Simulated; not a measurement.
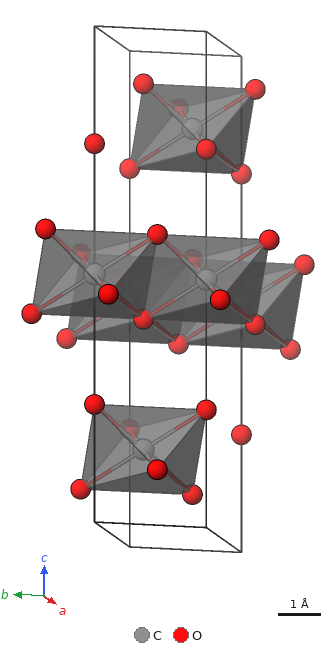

This is a symmetric starting cell of CO2 (made from another compound by putting C in place of Sn). Style: polyhedral. Shown: the conventional cell (3 times the calculation's cell), from a free direction. Lengths and directions refer to the drawn axes.

Method: DFT PBE, scalar-relativistic, plane waves, PAW. (plane-wave cutoff 420 eV; k-point mesh 15 × 15 × 15; occupations gaussian; smearing width 0.02 eV; no spin polarisation)

The variant: The cell is strained by −0.4 % along c and −1.9 % across it (volume −4.1 %) and the O atoms are displaced by 0.10 Å relative to the cell. No relaxation follows. The starting cell wasn't computed here and needn't be at equilibrium, so the pressure needn't be due to the change alone.

### What does the calculation give for the changed structure?

The pressure is −44.5 GPa (not all of it need come from the change, since the unchanged cell can be under pressure at this level too). The principal stresses (compression positive) are −20.7 GPa along c and −56.4 GPa across it. The largest forces, 2.9 eV/Å, act on 2 O atoms of the calculation's cell. The forces point straight back along the displacements (cosine −1.00). Among the bonded contacts that change: C–O 1.829 → 1.854 Å. The space group stays R-3m (No. 166).

Drawn alike, the variant:

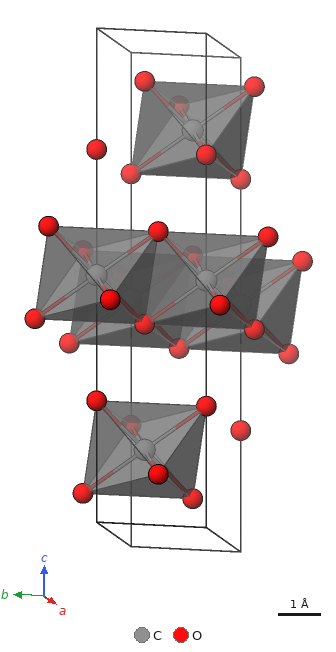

The PBE single point behind this (3 atoms in its input) needed 13 s of wall time on one thread (processor not recorded). The command was `dft run input.yaml --threads 1 --pin off --max-ram 1331MiB --backend cpu --events-out ev --progress --plain --runs-dir out`. The program was a development build.
